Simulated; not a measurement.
## Run report: FeBiO$_{3}$, density-of-states calculation (part 2 of 2)

Continued. System: FeBiO$_{3}$ (R3c, 10 atoms in the cell). Method: DFT PBE+U, spin-orbit coupling, plane waves, PAW, Ueff = 4 eV on Fe d; cutoff 420 eV, 4×4×4 k-mesh, Gaussian smearing of 0.05 eV. The structure derives from an entry of the Crystallography Open Database.

Geometry of the input (Å; fractional positions):
```
2.8189  1.6275  4.7107
-2.8189  1.6275  4.7107
0.0000  -3.2550  4.7107
Fe 0.2221  0.2221  0.2221
Fe 0.7221  0.7221  0.7221
Bi 0.0017  0.0017  0.0017
Bi 0.5017  0.5017  0.5017
O  0.3901  0.5345  0.9357
O  0.9357  0.3901  0.5345
O  0.5345  0.9357  0.3901
O  0.4356  0.0345  0.8901
O  0.0345  0.8901  0.4356
O  0.8901  0.4356  0.0345
```

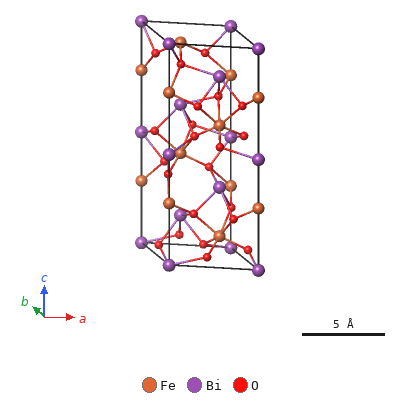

Figure 1. The input geometry (ball-and-stick view of the cell 3 times as large as that of the calculation, set on its symmetry axes, seen slightly off an axis).

Output, continued
```
--- Band table (eV; the first three rows and the last of 20) ---
  k-point 0: bands = ["-80.5755", "-80.5755", "-75.7086", "-75.7086", "-47.1487", "-47.1487", "-46.7152", "-46.7152", "-46.0117", "-46.0117", "-42.1740", "-42.1740", "-41.7344", "-41.7344", "-41.2754", "-41.2754", "-13.2610", "-13.2606", "-13.2472", "-13.2472", "-13.2370", "-13.2367", "-13.2288", "-13.2288", "-10.3929", "-10.3929", "-10.3535", "-10.3533", "-10.2770", "-10.2770", "-10.2730", "-10.2729", "-10.2489", "-10.2489", "-10.2425", "-10.2425", "-8.1308", "-8.1308", "-6.5921", "-6.5921", "-6.4748", "-6.4748", "-6.4577", "-6.4561", "-6.1608", "-6.1603", "-6.1603", "-6.1596", "0.6509", "0.6509", "2.1986", "2.1986", "3.5017", "3.5017", "3.5718", "3.5769", "3.8423", "3.8486", "3.8621", "3.8621", "3.9093", "3.9093", "4.5070", "4.5070", "5.3956", "5.3956", "5.7114", "5.7172", "5.8687", "5.8687", "6.2590", "6.2590", "6.4607", "6.4677", "6.8402", "6.8402", "8.0185", "8.0185", "8.0806", "8.0936", "8.8428", "8.8428", "8.9006", "8.9006", "8.9072", "8.9080", "9.2866", "9.2866", "9.3276", "9.3279", "9.4669", "9.4669", "9.4996", "9.5176", "9.5347", "9.5347", "9.7771", "9.7771", "12.4760", "12.4760", "12.5213", "12.5378", "12.5827", "12.5827", "13.5119", "13.5119", "13.5340", "13.5378", "14.0757", "14.0757", "15.0775", "15.0775", "16.2427", "16.2429", "16.6607", "16.6607", "16.9619", "16.9619"]
  k-point 1: bands = ["-80.5755", "-80.5755", "-75.7086", "-75.7086", "-47.1487", "-47.1487", "-46.7152", "-46.7152", "-46.0117", "-46.0117", "-42.1740", "-42.1740", "-41.7344", "-41.7344", "-41.2754", "-41.2754", "-13.2601", "-13.2566", "-13.2471", "-13.2437", "-13.2410", "-13.2376", "-13.2316", "-13.2245", "-10.3836", "-10.3709", "-10.3468", "-10.3367", "-10.2986", "-10.2975", "-10.2794", "-10.2661", "-10.2573", "-10.2546", "-10.2457", "-10.2321", "-7.9313", "-7.9196", "-6.8576", "-6.8211", "-6.4827", "-6.4797", "-6.4033", "-6.3673", "-6.2565", "-6.2472", "-6.2088", "-6.1862", "0.6977", "0.7009", "1.7189", "1.7207", "3.5668", "3.6280", "3.6610", "3.6628", "3.8066", "3.8276", "3.8530", "3.8535", "4.0188", "4.0233", "4.8128", "4.8209", "5.5856", "5.6229", "5.8412", "5.9411", "6.0550", "6.1116", "6.3144", "6.3591", "6.8404", "6.8899", "7.3847", "7.5765", "7.6847", "7.7741", "7.9358", "7.9588", "8.1472", "8.1499", "8.6483", "8.6513", "8.7812", "8.8147", "8.8878", "8.8942", "9.0704", "9.0966", "9.4473", "9.4545", "9.6738", "9.6810", "9.8345", "9.8434", "10.0554", "10.0807", "12.4623", "12.5075", "12.5310", "12.5650", "12.6603", "12.6656", "13.2819", "13.2961", "13.3498", "13.3587", "13.7630", "13.9011", "14.4156", "14.8504", "15.5927", "15.5968", "16.2105", "16.4765", "16.6596", "16.7108"]
  k-point 2: bands = ["-80.5755", "-80.5755", "-75.7086", "-75.7086", "-47.1487", "-47.1487", "-46.7152", "-46.7152", "-46.0117", "-46.0117", "-42.1740", "-42.1740", "-41.7344", "-41.7344", "-41.2754", "-41.2754", "-13.2538", "-13.2519", "-13.2513", "-13.2505", "-13.2375", "-13.2368", "-13.2279", "-13.2277", "-10.3463", "-10.3454", "-10.3422", "-10.3386", "-10.3031", "-10.3019", "-10.3013", "-10.3011", "-10.2527", "-10.2513", "-10.2405", "-10.2394", "-7.4351", "-7.4129", "-7.3863", "-7.3584", "-6.4657", "-6.4522", "-6.3794", "-6.3635", "-6.3233", "-6.2938", "-6.2638", "-6.2389", "1.0208", "1.0246", "1.0530", "1.0587", "3.6673", "3.6783", "3.7351", "3.7632", "3.7738", "3.8100", "3.8413", "3.8487", "4.1227", "4.1231", "5.3813", "5.3940", "5.6181", "5.6194", "5.9956", "6.1314", "6.2371", "6.4801", "6.7282", "6.7609", "6.8923", "6.9390", "7.1481", "7.1657", "7.3296", "7.3649", "7.9695", "8.0638", "8.3666", "8.4304", "8.4683", "8.6095", "8.6708", "8.6915", "8.8848", "8.8974", "8.9840", "8.9882", "9.4623", "9.4642", "9.5631", "9.5866", "9.8208", "9.8340", "10.1001", "10.1042", "12.3889", "12.4573", "12.5539", "12.6079", "12.7303", "12.7553", "13.0951", "13.1077", "13.1611", "13.2193", "13.5095", "13.7117", "13.8834", "14.0129", "15.4749", "15.5472", "15.5825", "15.6272", "16.5914", "16.6165"]
  k-point 19: bands = ["-80.5755", "-80.5755", "-75.7086", "-75.7086", "-47.1487", "-47.1487", "-46.7152", "-46.7152", "-46.0117", "-46.0117", "-42.1740", "-42.1740", "-41.7344", "-41.7344", "-41.2754", "-41.2754", "-13.2634", "-13.2502", "-13.2473", "-13.2436", "-13.2436", "-13.2325", "-13.2306", "-13.2306", "-10.3738", "-10.3738", "-10.3578", "-10.3202", "-10.3038", "-10.2875", "-10.2875", "-10.2615", "-10.2559", "-10.2559", "-10.2444", "-10.2444", "-7.9343", "-7.9343", "-6.8461", "-6.8461", "-6.4775", "-6.4416", "-6.4320", "-6.4320", "-6.2350", "-6.2350", "-6.1979", "-6.1644", "0.7293", "0.7293", "1.7620", "1.7620", "3.5767", "3.5767", "3.6378", "3.6458", "3.7870", "3.8011", "3.8985", "3.8985", "3.9275", "3.9275", "4.9124", "4.9124", "5.6312", "5.6312", "5.8866", "5.8977", "6.1826", "6.1826", "6.3158", "6.3158", "6.8560", "6.8572", "7.2273", "7.2273", "7.9849", "7.9849", "8.0055", "8.0334", "8.2407", "8.2407", "8.2490", "8.2644", "8.4586", "8.4586", "9.1358", "9.1358", "9.1368", "9.1382", "9.6451", "9.6716", "9.6716", "9.6777", "9.8203", "9.8203", "9.9504", "9.9504", "12.4485", "12.4485", "12.5569", "12.5569", "12.5936", "12.6228", "13.3185", "13.3185", "13.4350", "13.4406", "13.9201", "13.9201", "14.4807", "14.4807", "15.7820", "15.7820", "16.1480", "16.1480", "16.1962", "16.2048"]
Occupation matrices written to [file]
--- Löwdin populations: 10 sites ---
  site symbol       q [e]
     0     Fe     14.4202
     1     Fe     14.4202
     2     Bi     13.6647
     3     Bi     13.6647
     4      O      6.8890
     5      O      6.8890
     6      O      6.8890
     7      O      6.8890
     8      O      6.8890
     9      O      6.8890
  spilling = 0.005064 (of n_electrons = 98.000000)
--- Occupation matrices: 2 shells (run DFT+U table (all-electron-ortho-atomic); ε = 7.10e-3) ---
  Fe0 d_3D: site group C3 (3)
  Fe0 d_3D spinor Tr n = 5.8534  λ = 0.106 0.106 0.109 0.283 0.284 0.987 0.987 0.997 0.997 0.997  [3× z2 0.33 E1/2(0.67) | 2× xz 0.31 E1/2(0.50) | 2× xz 0.31 E1/2(0.50) | 3× z2 0.33 E1/2(0.67)]
  Fe1 d_3D: site group C3 (3)
  Fe1 d_3D spinor Tr n = 5.8534  λ = 0.106 0.106 0.109 0.283 0.284 0.987 0.987 0.997 0.997 0.997  [3× z2 0.33 E1/2(0.67) | 2× xz 0.31 E1/2(0.50) | 2× xz 0.31 E1/2(0.50) | 3× z2 0.33 E1/2(0.67)]
  Tr n, λ and their labels are of the run-group-symmetrised matrices; stabiliser: 6 of 12 elements of G0×{1,Θ} (closed), max defect 1.3e-15 at τ = 1.5e-3
```

File populations.tsv
```
# site	symbol	l	j	q
# orbitals = lowdin
# n_electrons = 98.000000
# spilling = 0.005064
# projection_atom_Fe: [Ne] 3s2 3p6 3d6 4s2
# projection_atom_Bi: [Xe 4f14] 5d10 6s2 6p3
# projection_atom_O: [He] 2s2 2p4
0	Fe	0_3S	0.5	1.991148
0	Fe	0_4S	0.5	0.495645
0	Fe	1_3P	0.5	1.998972
0	Fe	1_3P	1.5	3.998076
0	Fe	2_3D	1.5	2.434540
0	Fe	2_3D	2.5	3.501784
1	Fe	0_3S	0.5	1.991148
1	Fe	0_4S	0.5	0.495645
1	Fe	1_3P	0.5	1.998972
1	Fe	1_3P	1.5	3.998076
1	Fe	2_3D	1.5	2.434540
1	Fe	2_3D	2.5	3.501784
2	Bi	0_6S	0.5	1.915616
2	Bi	1_6P	0.5	0.715069
2	Bi	1_6P	1.5	1.036616
2	Bi	2_5D	1.5	3.999175
2	Bi	2_5D	2.5	5.998259
3	Bi	0_6S	0.5	1.915616
3	Bi	1_6P	0.5	0.715069
3	Bi	1_6P	1.5	1.036616
3	Bi	2_5D	1.5	3.999175
3	Bi	2_5D	2.5	5.998259
4	O	0_2S	0.5	1.853556
4	O	1_2P	0.5	1.688766
4	O	1_2P	1.5	3.346664
5	O	0_2S	0.5	1.853556
5	O	1_2P	0.5	1.688766
5	O	1_2P	1.5	3.346664
6	O	0_2S	0.5	1.853556
6	O	1_2P	0.5	1.688766
6	O	1_2P	1.5	3.346664
7	O	0_2S	0.5	1.853556
7	O	1_2P	0.5	1.688766
7	O	1_2P	1.5	3.346664
8	O	0_2S	0.5	1.853556
8	O	1_2P	0.5	1.688766
8	O	1_2P	1.5	3.346664
9	O	0_2S	0.5	1.853556
9	O	1_2P	0.5	1.688766
9	O	1_2P	1.5	3.346664
```

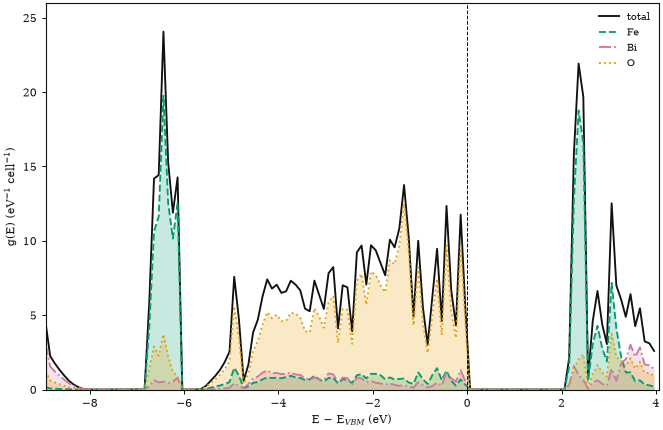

Figure 2. Density of states (projected on Löwdin-orthogonalised atomic shells), with energies from the valence-band top. There is a gap of 2.12 eV on the k-point mesh.

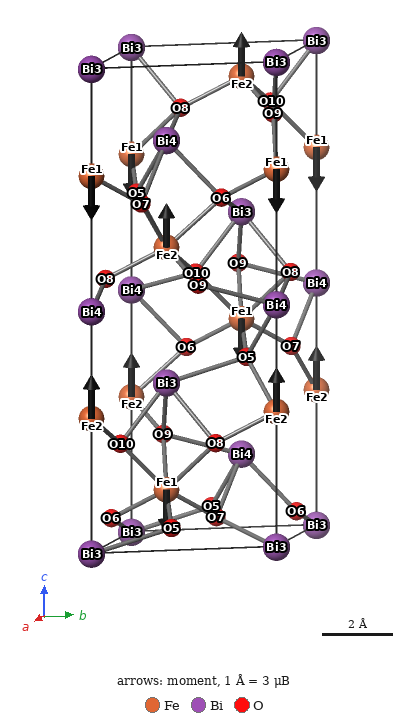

Figure 3. Magnetic moments of the sites as black arrows (ball-and-stick view of the cell 3 times as large as that of the calculation, set on its symmetry axes, seen slightly off an axis; atoms are numbered from 1 in the order of the input); small moments hardly show. Site moments: Fe1, Fe2 (3.89 μB); all 6 O atoms (0.13 μB). They are counted near the atoms and needn't add up to the moment of the cell.

Summary

| quantity | value |
| --- | --- |
| outcome | converged |
| space group (tolerance 0.01 Å) | R3c (161) |
| electrons treated | 98 |
| free energy | −37235.9602 eV |
| Fermi energy | 11.291 eV |
| gap on the k-point mesh | 2.12 eV |
| net moment of the cell | 0.00 μB |
| integrated absolute moment | 8.81 μB |
| pressure | 0.27 GPa |
| largest force (length of the vector) | 0.051 eV/Å |
| wall time | 23 s (CPU time 2.9 min) |
| peak memory | 2.9 GiB |

Remarks

The program warns: the SCF threshold is looser than advised for the printed stress; the structure was made exactly symmetric. Gaps of Fe, Co and Ni magnets come out somewhat low on these PAW datasets.

Hardware: 8 threads of Arm Neoverse V1. The host was shared, and the program was a development build.
